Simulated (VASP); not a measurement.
# Energy of BN along an even scaling of the cell

System: BN (P6₃/mmc, 4 atoms in the cell).
Method: Kohn-Sham DFT of a periodic cell, PBEsol, VASP PAW PBE potentials, recommended, no spin polarisation (VASP 6.6.1).

The 7 runs differ only in the geometry, by an even scaling of the cell at fixed fractional positions. The structure derives from an entry of the Crystallography Open Database.

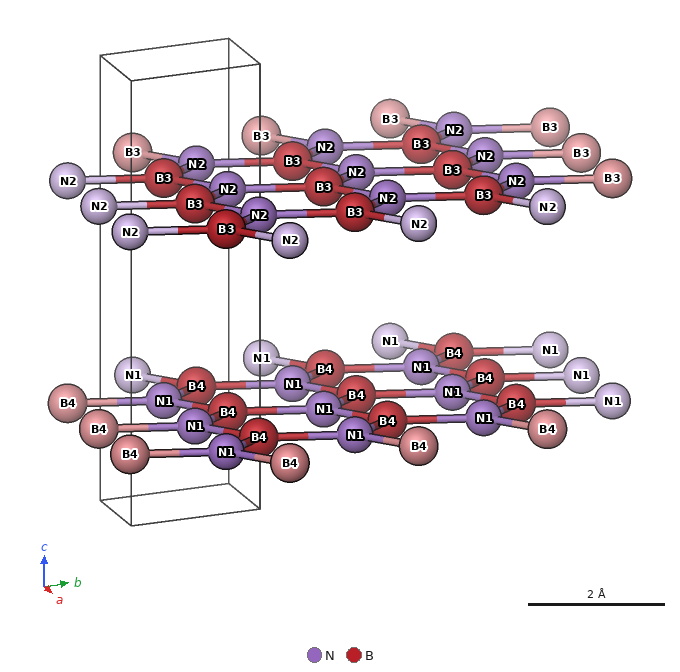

Figure 1. The structure of run 4 (ball-and-stick view of the cell of the calculation, repeated 3 × 3 × 1, seen slightly off an axis; neighbours outside the cell are drawn fainter; atoms are numbered from 1 in the order of the input).

**INCAR of run 4**
```
SYSTEM = BN
ALGO     = Normal         ! electronic algorithm
EDIFF    = 1E-7           ! SCF threshold, eV
ENCUT    = 520            ! plane-wave cutoff, eV
GGA      = PS             ! functional
ISIF     = 2              ! what is computed and relaxed
ISMEAR   = -1             ! smearing method
LASPH    = .True.         ! aspherical terms in the spheres
LCHARG   = .False.        ! write CHGCAR
LREAL    = .False.        ! projectors in reciprocal space
LWAVE    = .False.        ! write WAVECAR
NBANDS   = 16             ! bands
NELM     = 80             ! most SCF steps
PREC     = Accurate       ! precision mode
SIGMA    = 0.05           ! smearing width, eV
```

**KPOINTS of run 4**
```
k-points
0
Gamma
  12 12 4
  0 0 0
```

**POSCAR of run 4**
```
BN
1.0
    2.4982400000      0.0000000000      0.0000000000
   -1.2491200000      2.1635393048      0.0000000000
    0.0000000000      0.0000000000      6.6357000000
N B
2 2
Direct
    0.6666666667      0.3333333333      0.2500000000
    0.3333333333      0.6666666667      0.7500000000
    0.6666666667      0.3333333333      0.7500000000
    0.3333333333      0.6666666667      0.2500000000
```

Command:
```bash
cat potpaw_PBE.64/N/POTCAR potpaw_PBE.64/B/POTCAR > POTCAR
mpirun -np 1 vasp_std > vasp.out
```

Lattice vectors (Å) and fractional positions of run 4:
```
   2.498240    0.000000    0.000000
  -1.249120    2.163539    0.000000
   0.000000    0.000000    6.635700
N   0.666667  0.333333  0.250000
N   0.333333  0.666667  0.750000
B   0.666667  0.333333  0.750000
B   0.333333  0.666667  0.250000
```

Run 2 differs from it as follows:
```diff
-    2.4982400000      0.0000000000      0.0000000000
-   -1.2491200000      2.1635393048      0.0000000000
-    0.0000000000      0.0000000000      6.6357000000
+    2.4644758610      0.0000000000      0.0000000000
+   -1.2322379305      2.1342987027      0.0000000000
+    0.0000000000      0.0000000000      6.5460173847
```

**Results, with one run withheld**

```csv
run,volume per atom (Å³),"free energy per atom, from the lowest run given (meV)",pressure (GPa),gap on the mesh (eV)
1,8.429,36.71,19.74,4.24
2,8.608,?,?,?
3,8.787,6.03,7.70,4.20
4,8.967,0.21,2.46,4.18
5,9.146,0.00,−2.33,4.16
6,9.325,4.92,−6.71,4.14
7,9.505,14.54,−10.72,4.12
```

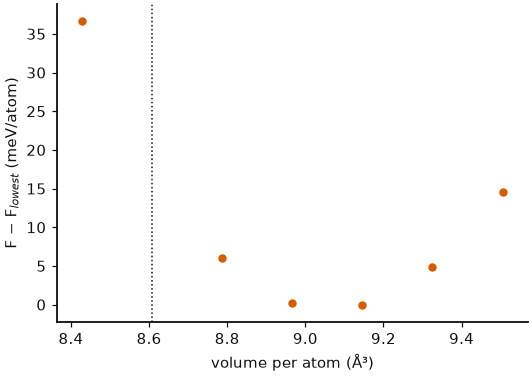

Figure 2. Free energy per atom of the runs given; the dotted line marks run 2.

Fit the runs given and predict run 2.

A cubic polynomial in V^(−2/3) (the Birch–Murnaghan form), fitted to the 6 runs given, misses them by at most 0.01 meV per atom. With x = V^(−2/3) − 0.23087 Å⁻², it reads F = −0.37624 + 468.52 x + 2.8943e+05 x² − 1.926e+05 x³ (meV per atom). At run 2 it gives 18.00 meV per atom, and the run itself gives 18.00. The slope of the fit gives a pressure −dF/dV of 13.63 GPa there, and the run prints 13.45 GPa. The two needn't agree exactly: the fit is approximate, and the printed stress carries an error of its own. The fit has its minimum at 9.062 Å³ per atom, where V d²F/dV² gives 241 GPa. Cell shape and fractional positions are held, so this is the stiffness under even scaling; the relaxed bulk modulus wasn't computed and can be far lower in a crystal of layers, chains or molecules like this one. The gap on the mesh goes, without turning, from 4.24 eV in run 1 to 4.12 eV in run 7; run 2 has 4.22 eV. These are gaps of this functional on this mesh, which can miss the band edges; they aren't the measured gap.

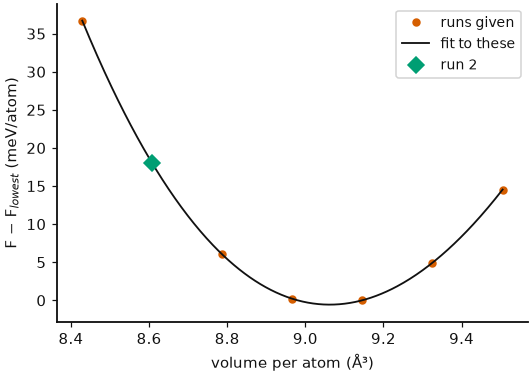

Figure 3. The fit and the withheld run.

**OSZICAR and lines of OUTCAR (run 2)**
```
N       E                     dE             d eps       ncg     rms          rms(c)
DAV:   1     0.428047799971E+02    0.42805E+02   -0.80877E+03  1840   0.929E+02
DAV:   2    -0.373597767418E+02   -0.80165E+02   -0.73062E+02  2560   0.221E+02
DAV:   3    -0.402268679036E+02   -0.28671E+01   -0.28591E+01  2288   0.404E+01
DAV:   4    -0.402437194652E+02   -0.16852E-01   -0.16849E-01  2320   0.344E+00
DAV:   5    -0.402438659400E+02   -0.14647E-03   -0.14647E-03  2312   0.304E-01    0.115E+01
DAV:   6    -0.369298602611E+02    0.33140E+01   -0.49521E+00  2344   0.171E+01    0.529E+00
DAV:   7    -0.365822777488E+02    0.34758E+00   -0.60401E-01  2440   0.567E+00    0.320E+00
DAV:   8    -0.364953909923E+02    0.86887E-01   -0.22054E-01  2288   0.321E+00    0.456E-01
DAV:   9    -0.364911019434E+02    0.42890E-02   -0.14176E-02  2048   0.971E-01    0.192E-01
DAV:  10    -0.364916566146E+02   -0.55467E-03   -0.92758E-04  2152   0.240E-01    0.284E-02
DAV:  11    -0.364917213321E+02   -0.64718E-04   -0.55941E-05  2184   0.588E-02    0.216E-02
DAV:  12    -0.364917305599E+02   -0.92278E-05   -0.18336E-05  2048   0.290E-02    0.174E-03
DAV:  13    -0.364917305982E+02   -0.38211E-07   -0.42668E-07  2448   0.523E-03
   1 F= -.36491731E+02 E0= -.36491731E+02  d E =-.609918E-10
[... from OUTCAR:]
  free energy    TOTEN  =       -36.49173060 eV
  energy without entropy =      -36.49173060  energy(sigma->0) =      -36.49173060
 E-fermi :   3.5690     XC(G=0): -10.4986     alpha+bet :-11.4938
  free  energy   TOTEN  =       -36.4917305982 eV
  energy  without entropy=      -36.4917305981  energy(sigma->0) =      -36.49173060
```

Wall-clock times with 4 atoms in the input: PBEsol equation of state (6 runs), 13 to 21 s each; PBEsol single point, 20 s. They ran on one MPI rank of Intel Xeon Platinum 8559C (Emerald Rapids). This isn't a like-for-like benchmark. The hosts were shared, so the times are rough.
